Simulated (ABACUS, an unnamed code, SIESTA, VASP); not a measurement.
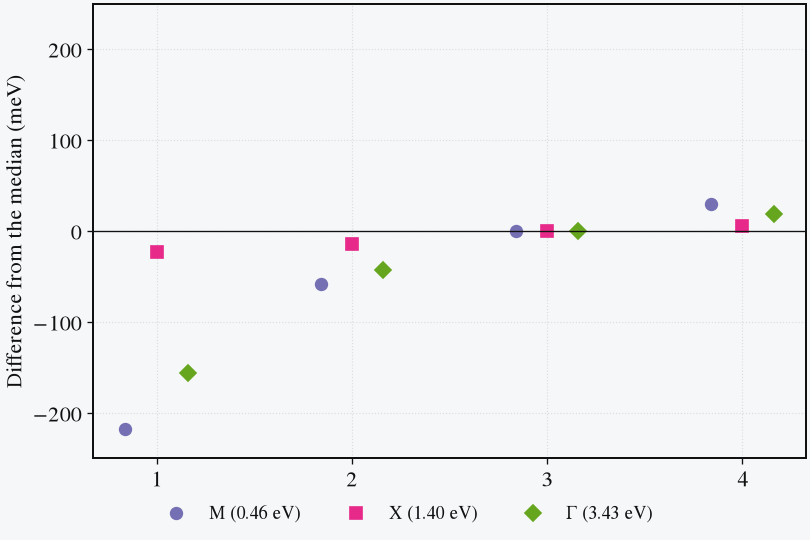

Lowest conduction level at each named k point, counted from the valence-band top at M, for PtS, space group P4_2/mmc (No. 131), 4 atoms in the cell; a = 3.494 Å, c = 6.116 Å (tetragonal axes). Four programs ran PBE (no spin polarisation, no spin-orbit coupling) on the same cell and 8×8×5 k mesh. The plot shows each result less the median of the plane-wave and all-electron runs, which the legend gives.

Q: The programs are ABACUS, unnamed-code LAPW, SIESTA and VASP. Which number lies farthest out, and which program is it likely to be?

A: Number 1, off by −217 meV at M; it is SIESTA (local basis). The numbers: 1 SIESTA; 2 VASP; 3 ABACUS; 4 unnamed-code LAPW.

The plane-wave and all-electron programs (VASP, ABACUS and unnamed-code LAPW) agree within 89 meV at these points; their potentials differ as well, also in the shells treated as valence. SIESTA departs by up to −217 meV (at M).

| program | kind | valence electrons | M (eV) | X (eV) | Γ (eV) |
| --- | --- | --- | --- | --- | --- |
| SIESTA | local basis | 48 | 0.239 | 1.382 | 3.276 |
| VASP | plane waves | 32 | 0.398 | 1.391 | 3.390 |
| ABACUS | plane waves | 48 | 0.456 | 1.405 | 3.432 |
| unnamed-code LAPW | all-electron | – | 0.486 | 1.411 | 3.451 |

Settings. PseudoDojo 0.4 standard (PBE files), Fermi-Dirac smearing of 0.05 eV (SIESTA). VASP PAW PBE potentials, release 64 (Pt, S), 520 eV cutoff, Fermi-Dirac smearing of 0.05 eV (VASP). PseudoDojo NC SR 0.4.1 PBE standard, 1143 eV cutoff, Fermi-Dirac smearing of 0.05 eV (ABACUS). all-electron LAPW, Fermi-Dirac smearing of 0.05 eV (unnamed code).

Spin-orbit coupling is left out, which matters for Pt. LDA, GGA and most meta-GGA functionals understate gaps. The cell comes from a database of computed structures, and whether it is the stable form of this composition wasn't checked. SIESTA: the basis of atomic orbitals isn't converged, which shifts gaps and empty levels.

Cost of the runs:

|  | ABACUS | unnamed code | SIESTA | VASP |
| --- | --- | --- | --- | --- |
| wall time | – | 32 s | – | – |
| run on | 4 cores (one MPI rank each) | 2 threads | 1 thread | 1 core |
| processor | Intel Xeon Platinum 8259CL (Skylake/Cascade Lake) | Arm Neoverse V2 | Arm Neoverse V1 | Intel Xeon Platinum 8488C (Sapphire Rapids) |
| launch command | `OMP_NUM_THREADS=1 mpirun -np 4 abacus > log` | `dft run input.yaml --threads 2 --pin off --max-ram 6144MiB --backend cpu --events-out ev --progress --plain --runs-dir out` | `siesta < PtS.fdf > PtS.out 2>&1` | `mpirun -np 1 vasp_std > vasp.out` |

Time is that of a single run on a host shared with other jobs, which can slow it. A run may also have computed things that aren't shown. The unnamed code was a development build.
